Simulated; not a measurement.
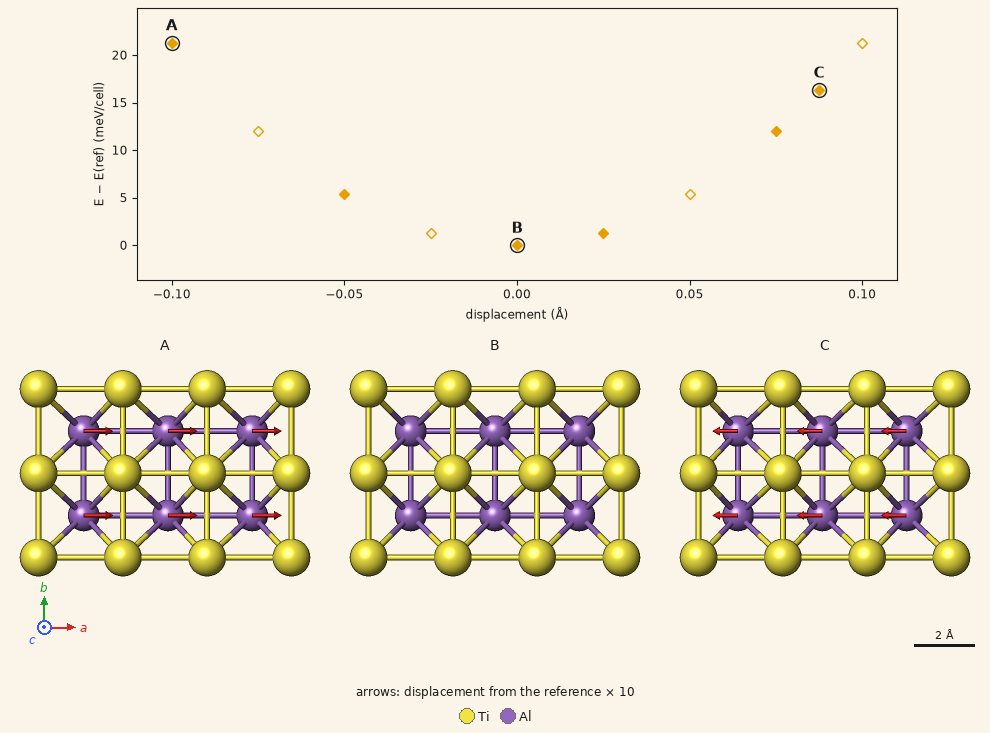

Energy scan for a crystal of TiAl (P4/mmm), in which the whole Al sublattice is shifted rigidly, towards the nearest copy of atom 2 (Al) at 2.837 Å, all else fixed. The lettered frames are marked on the plot. Hollow markers are points alike by symmetry, not computed again. The picture is a ball-and-stick view of the cell of the calculation, repeated 3 × 2 × 2 with one cell outlined, seen along the c axis. Red arrows: displacements from the reference.

Level of theory: DFT PBEsol, scalar-relativistic, plane waves, PAW. (plane-wave cutoff 420 eV; k-point mesh 16 × 16 × 12; occupations gaussian; smearing width 0.15 eV; no spin polarisation). Energies (free energies at the smearing named) are counted from the cell as listed in its source, which wasn't relaxed.

Q: What does the scan show?

A: Of the computed points the lowest is at the displacement 0.00 Å, 0.0 meV/cell. A fit over the points gives a curvature at zero of about 4.3 eV/Å² per cell. The well is symmetric. At the highest point the shortest interatomic distance is 2.81 Å, against 2.84 Å in the reference. The distortion takes the space group from P4/mmm to Pmm2.

The computed points:

```
displacement (Å)  E − E(ref) (meV/cell)
         −0.1000                   21.3
         −0.0750                   12.0
         −0.0500                    5.3
         −0.0250                    1.3
          0.0000                    0.0
          0.0250                    1.3
          0.0500                    5.3
          0.0750                   12.0
          0.0875                   16.3
          0.1000                   21.3
```

Points that are alike by symmetry were computed once.

Timing: 6 of the runs behind this (PBEsol single point; inputs of 2 atoms) took 5.1 to 21 s of wall time each (median 15 s), on one thread of Intel Xeon Platinum 8488C (Sapphire Rapids), where recorded. Launch command of the longest: `dft run input.yaml --threads 1 --pin off --max-ram 1228MiB --backend cpu --events-out ev --progress --plain --runs-dir out`. Some hosts were shared, and the program was a development build.
